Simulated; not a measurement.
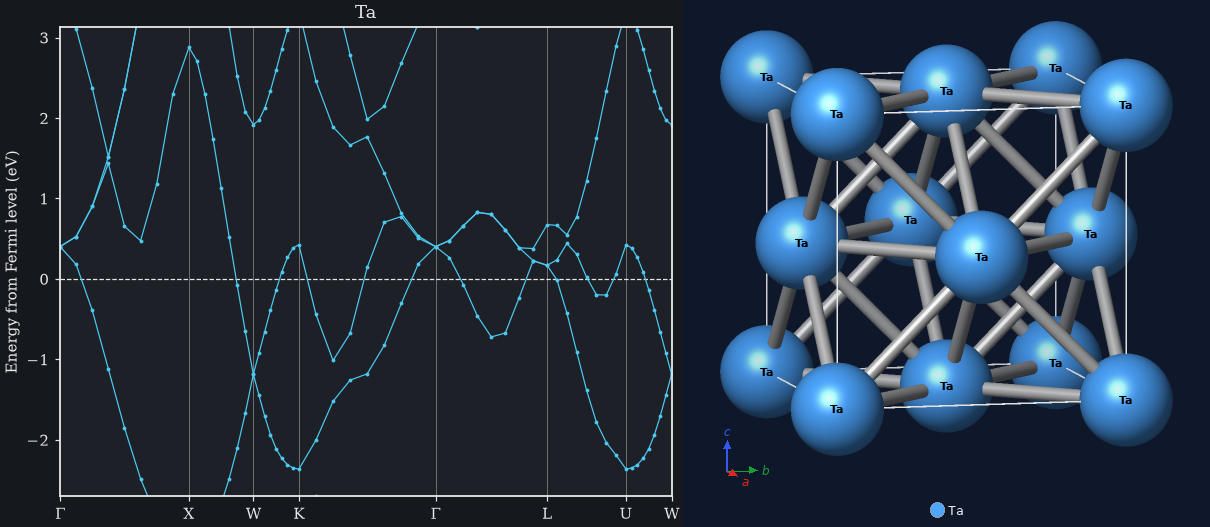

Band structure, beside the structure. Energies are counted from the Fermi level. The path runs straight from each named point to the next.

System: fcc Ta, space group Fm-3m, 1 atom in the primitive cell.

```cif
data_structure
_symmetry_space_group_name_H-M 'Fm-3m'
_symmetry_Int_Tables_number 225
_cell_length_a 4.2200
_cell_length_b 4.2200
_cell_length_c 4.2200
_cell_angle_alpha 90.000
_cell_angle_beta 90.000
_cell_angle_gamma 90.000
_cell_volume 75.15
loop_
_atom_site_label
_atom_site_type_symbol
_atom_site_symmetry_multiplicity
_atom_site_Wyckoff_symbol
_atom_site_fract_x
_atom_site_fract_y
_atom_site_fract_z
_atom_site_occupancy
Ta1 Ta 4 a 0.00000 0.00000 0.00000 1
```

Level of theory: PBEsol, all-electron LAPW, no spin polarisation, no spin-orbit coupling, 11×11×11 k mesh, Fermi-Dirac smearing of 0.05 eV.

Question: Metal, semiconductor or insulator?

Answer: A metal: bands cross the Fermi level along this path.

Question: Which levels at K lie nearest to the Fermi level?

Answer: At K the nearest levels lie 2.36 eV below and 0.43 eV above the Fermi level.

Spin-orbit coupling is left out, which matters for Ta. The cell is at −6 GPa in this functional. This isn't the form of Ta at room conditions, which is bcc. Bands are joined in order of energy, so crossings between the computed points show as kinks or gaps.

Timing: the PBEsol band structure behind this took 9.5 s (wall time) on one thread of Arm Neoverse V1, with a peak memory of 0.26 GiB. The command was `dft run input.yaml --threads 1 --pin off --max-ram 3072MiB --backend cpu --events-out ev --progress --plain --runs-dir out`. The host was shared, and the program was a development build.
